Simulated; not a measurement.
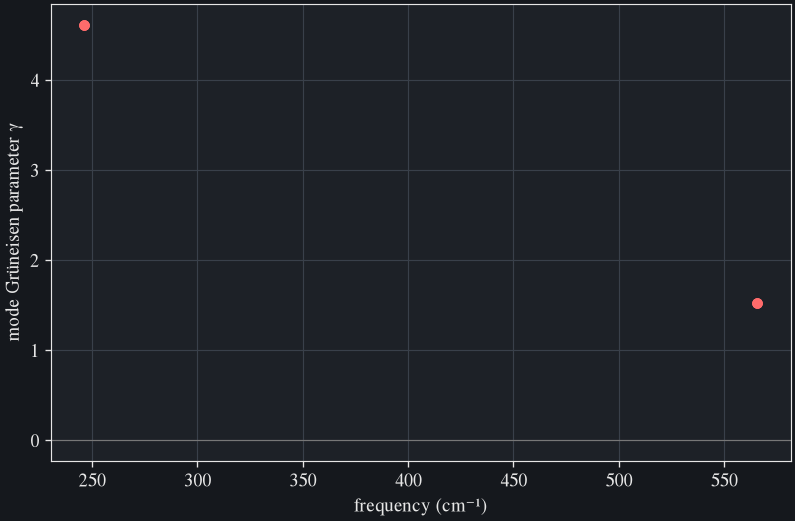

Plotted: mode Grüneisen parameters against frequency for ZrO₂, space group Fm-3m (No. 225).

Starting cell:
```xyz
3
Lattice="0.0000 2.5321 2.5321 2.5321 0.0000 2.5321 2.5321 2.5321 0.0000" Properties=species:S:1:pos:R:3 pbc="T T T"
Zr    0.0000    0.0000    0.0000
O     1.2661    1.2661    1.2661
O     3.7982    3.7982    3.7982
```

Calculation: mode Grüneisen parameters, minus d ln(frequency) over d ln(volume), from cells at 0.98 and 1.02 times the rest volume with shape and atoms relaxed, modes matched by rank; plane waves with PAW datasets, Γ-centred k mesh. Level: PBEsol, no spin polarisation.

wave cutoff 420 eV; k mesh 8×8×8; occupations fixed; phonon method linear response; q mesh 1×1×1.

Q: What range do the mode Grüneisen parameters cover, and does any mode soften under pressure?

A: They run from 1.52 to 4.61; none is negative, so every mode shown stiffens under compression.

Time and hardware: 6 timed runs behind this took 0.53 s to 6.3 min of wall time each (median 7.6 s), on one thread of various AMD EPYC and Arm Neoverse processors. The hosts were shared, so the times are rough. The program was a development build.
